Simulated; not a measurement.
## Electronic structure of CuW13S26 (cell with a defect) in real space

```yaml
crystal:
  lattice:
    - [-4.78162, -4.60112, 7.47445]
    - [6.37549, -1.84045, 7.47445]
    - [-1.59387, 6.44156, 7.47445]
  atoms:
    - { symbol: W, position: [0.69401, 0.07783, 0.23011] }
    - { symbol: W, position: [0.00199, 0.00097, 0.00059] }
    - { symbol: W, position: [0.46124, 0.38401, 0.15337] }
    - { symbol: W, position: [0.92494, 0.77012, 0.30770] }
    - { symbol: W, position: [0.38497, 0.15416, 0.45860] }
    - { symbol: W, position: [0.84796, 0.53903, 0.61576] }
    - { symbol: W, position: [0.77248, 0.30826, 0.92367] }
    - { symbol: W, position: [0.23207, 0.69406, 0.07721] }
    - { symbol: W, position: [0.15559, 0.45947, 0.38283] }
    - { symbol: W, position: [0.61715, 0.84667, 0.53866] }
    - { symbol: W, position: [0.07944, 0.23123, 0.69359] }
    - { symbol: W, position: [0.54027, 0.61638, 0.84673] }
    - { symbol: W, position: [0.30968, 0.92450, 0.77096] }
    - { symbol: S, position: [0.09835, 0.48122, 0.63192] }
    - { symbol: S, position: [0.40410, 0.40270, 0.40199] }
    - { symbol: S, position: [0.86666, 0.78865, 0.55739] }
    - { symbol: S, position: [0.33014, 0.17403, 0.70838] }
    - { symbol: S, position: [0.79022, 0.55841, 0.86516] }
    - { symbol: S, position: [0.25140, 0.94768, 0.02136] }
    - { symbol: S, position: [0.17443, 0.70905, 0.32794] }
    - { symbol: S, position: [0.63388, 0.09695, 0.47969] }
    - { symbol: S, position: [0.56006, 0.86566, 0.78822] }
    - { symbol: S, position: [0.02543, 0.24972, 0.94520] }
    - { symbol: S, position: [0.48183, 0.63336, 0.09682] }
    - { symbol: S, position: [0.94401, 0.02050, 0.25081] }
    - { symbol: S, position: [0.71066, 0.32800, 0.17343] }
    - { symbol: S, position: [0.95635, 0.33933, 0.49582] }
    - { symbol: S, position: [0.26270, 0.26047, 0.25724] }
    - { symbol: S, position: [0.72682, 0.64837, 0.41733] }
    - { symbol: S, position: [0.18715, 0.03206, 0.57310] }
    - { symbol: S, position: [0.65000, 0.41747, 0.72614] }
    - { symbol: S, position: [0.11118, 0.80362, 0.87898] }
    - { symbol: S, position: [0.03362, 0.57268, 0.18491] }
    - { symbol: S, position: [0.49668, 0.95458, 0.33918] }
    - { symbol: S, position: [0.41839, 0.72630, 0.64894] }
    - { symbol: S, position: [0.88128, 0.11005, 0.80256] }
    - { symbol: S, position: [0.34065, 0.49629, 0.95459] }
    - { symbol: S, position: [0.80396, 0.87936, 0.10912] }
    - { symbol: S, position: [0.57409, 0.18663, 0.03061] }
    - { symbol: Cu, position: [0.18806, 0.16800, 0.11542] }
```

Spin-polarised.

Method: DFT PBE, scalar-relativistic, plane waves, PAW.

The density is the valence pseudo-density of a PAW calculation; it isn't the true density close to the nuclei.

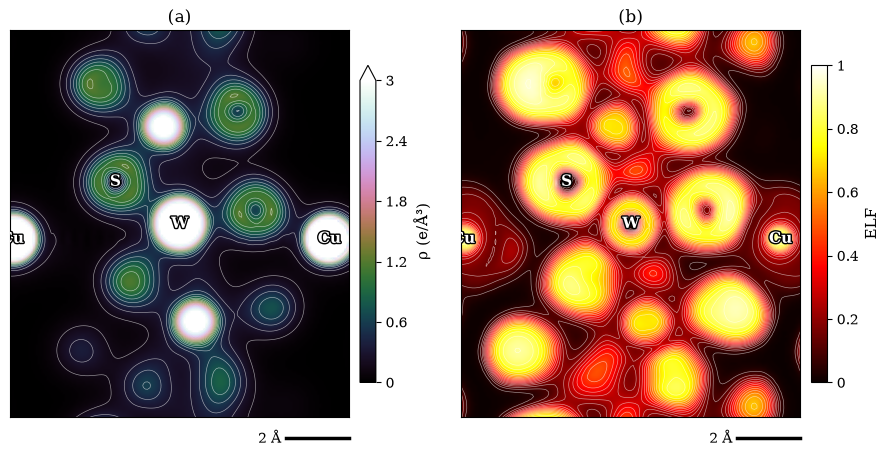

Figure 1. (a) valence charge density (pseudo); (b) electron localisation function on the (101) plane of the calculation cell.

**Describe what can be read from this map.**

Atoms in the plane: W, S and Cu.
Atoms just off the plane (W, 0.6 Å away and S, 0.3 Å away) can leave unmarked features too.
W–S (2.42 Å): ρ at the midpoint is about 0.61 e/Å³; the ELF peaks at about 0.85 in the valence shell of S, 0.8 Å from its nucleus, and is about 0.50 at the midpoint.

Between the atoms the lowest density in this plane is 0.003 e/Å³.
The features right at W and Cu lie inside the PAW spheres, where the map follows smoothed inner orbitals and isn't to be read closely.

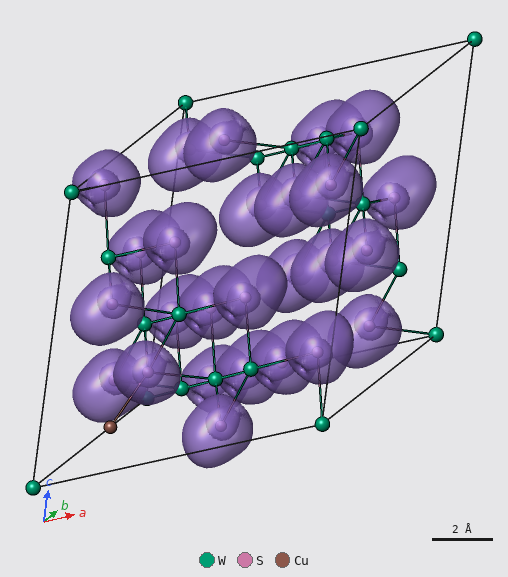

Figure 2. Isosurface of the ELF at 0.7 (purple), seen at an oblique angle. Only the valence region is drawn (cores and ρ < 0.01 e/Å³ removed). Sticks mark near contacts.

**Describe the localisation domains.**

At this value the surface marks out 26 regions wrapped around S (the valence shell of each), counted in one cell of 40 atoms. Regions shared between cells count once. Along the contacts the grid gives the following. Cu–S (2.34 Å): the ELF peaks at about 0.90 in the valence shell of S, 0.8 Å from its nucleus, and is about 0.45 at the midpoint. W–S (2.41 Å): the ELF peaks at about 0.85 in the valence shell of S, 0.8 Å from its nucleus, and is about 0.50 at the midpoint.

Time and hardware: the PBE relaxation behind this (40 atoms in its input) took 2.5 min on 4 threads of virtual AMD Turin (Zen 5), with a peak memory of 3.9 GiB. Launch command: `dft run input.yaml --threads 4 --pin off --max-ram 10240MiB --backend cpu --events-out ev --progress --plain --runs-dir out`. The host was shared, and the program was a development build.
